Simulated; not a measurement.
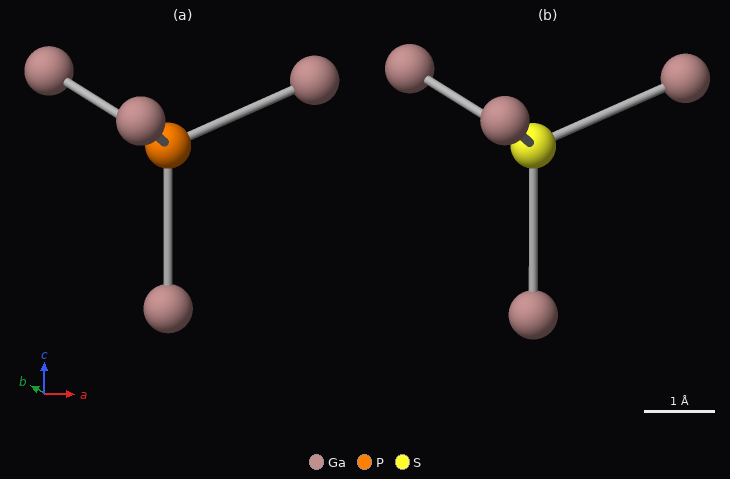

Left: perfect GaP. Right: the same region with one point defect, after relaxing the atoms in a supercell of 36 sites. The picture is a ball-and-stick view of the atoms within 3.3 Å of one point, seen slightly off an axis.

The calculation used an electronic-structure code, DFT PBE, scalar-relativistic, plane waves, PAW. Set-up: plane-wave cutoff 420 eV; k-point mesh 2 × 2 × 2; occupations gaussian; smearing width 0.01 eV; mesh shifted by (0.5, 0.5, 0.5); no spin polarisation. The cell is small and the k-mesh coarse, so the numbers are rough. A uniform background neutralises the charged cell. The axes drawn are those of the host's conventional cell.

> What kind of defect was made?

A phosphorus atom is replaced by sulfur.

The charge state of the cell is +1.

> How does the lattice respond?

In the host the P atom has 4 Ga at 2.38 to 2.39 Å; the S atom ends with 4 Ga at 2.47 to 2.48 Å. Of the host's atoms, a gallium atom moves furthest from its site, by 0.09 Å.

Wall time of the runs with 36 atoms in the input, where recorded: PBE single point, 12 s on 4 threads of Arm Neoverse V1; PBE relaxation, 73 s on 4 threads of Intel Xeon Platinum 8259CL (Skylake/Cascade Lake). This isn't a like-for-like benchmark. The machines were shared, so the times are rough. The program was a development build.
